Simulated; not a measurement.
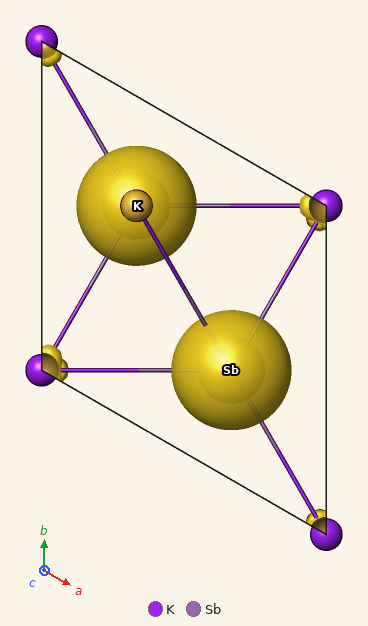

Figure. K₃Sb. Density of the Kohn–Sham states from +0.5 to +1.1 eV about the valence-band maximum (the bottom of the conduction band), scaled to one electron a cell: yellow surface at 0.008 1/Å³, in the conventional cell seen along the c axis.

Space group P6_3/mmc. Spin-orbit coupling, left out here, splits and shifts the levels of such heavy elements, by tenths of an eV up to several eV.

Method: DFT PBE, scalar-relativistic, plane waves, PAW.

The plotted fields are those of the smooth pseudo-waves, so they aren't physical inside the PAW spheres.

Input

```
crystal:
  lattice:
    - [6.025, 0.0, 0.0]
    - [-3.0125, 5.2178030578, 0.0]
    - [0.0, 0.0, 10.693]
  atoms:
    - { symbol: K, position: [0.0, 0.0, 0.25] }
    - { symbol: K, position: [0.0, 0.0, 0.75] }
    - { symbol: K, position: [0.3333333333, 0.6666666667, 0.583] }
    - { symbol: K, position: [0.6666666667, 0.3333333333, 0.083] }
    - { symbol: K, position: [0.3333333333, 0.6666666667, 0.917] }
    - { symbol: K, position: [0.6666666667, 0.3333333333, 0.417] }
    - { symbol: Sb, position: [0.3333333333, 0.6666666667, 0.25] }
    - { symbol: Sb, position: [0.6666666667, 0.3333333333, 0.75] }
basis:
  ecutwfc: 420
  fft_grid_basis: typed
kpoints:
  mp_grid: { grid: [9, 9, 4] }
hamiltonian:
  xc: pbe
  pseudopotentials: { kind: paw }
scf:
  occupations: { method: gaussian, width: 0.05 }
  n_extra_bands: 8
output:
  forces: true
  stress: false
  eigenvalues: true
  bader: false
  write_density: false
  volumetric_format: npy
  band_densities:
    - { e_range: [-0.84, -0.23] }
    - { e_range: [0.22, 0.83] }
    - { e_range: [-1.37, -0.21] }
    - { e_range: [-7.46, -7.2] }
    - { e_range: [-14.72, -14.17] }
    - { e_range: [-27.09, -27.02] }
  dos:
    e_range: [-30, 8]
    de: 0.02
    method: { smearing: { sigma: 0.03, scheme: gaussian } }
    projected: { site_lists: { K: [K], Sb: [Sb] } }
checkpoint:
  read: start.run
  write: ck
  compress: false
  write_wavefunctions: false
  write_every: 100000
```

Run with:

```sh
dft run input.yaml --threads 2 --pin off --max-ram 4096MiB --backend cpu --events-out ev --progress --plain --runs-dir out
```

The picture shows the conventional cell (a = 6.03 Å, b = 6.02 Å, c = 10.69 Å, α = 90.00°, β = 90.00°, γ = 120.00°).

What is the character of these states?

Answer. Projected on a minimal set of atomic orbitals (Löwdin), they are K 4s (60 %), Sb 5p (25 %) and Sb 5s (20 %).
In space (atomic cells sized by Bader volumes) the density divides as K about 50 % and Sb about 50 %.

Time and hardware: of two timed runs behind this (inputs of 8 atoms), the shorter took 20 s of wall time and the longer 42 s, on 2 threads of Arm Neoverse V1. The hosts were shared, and the program was a development build.
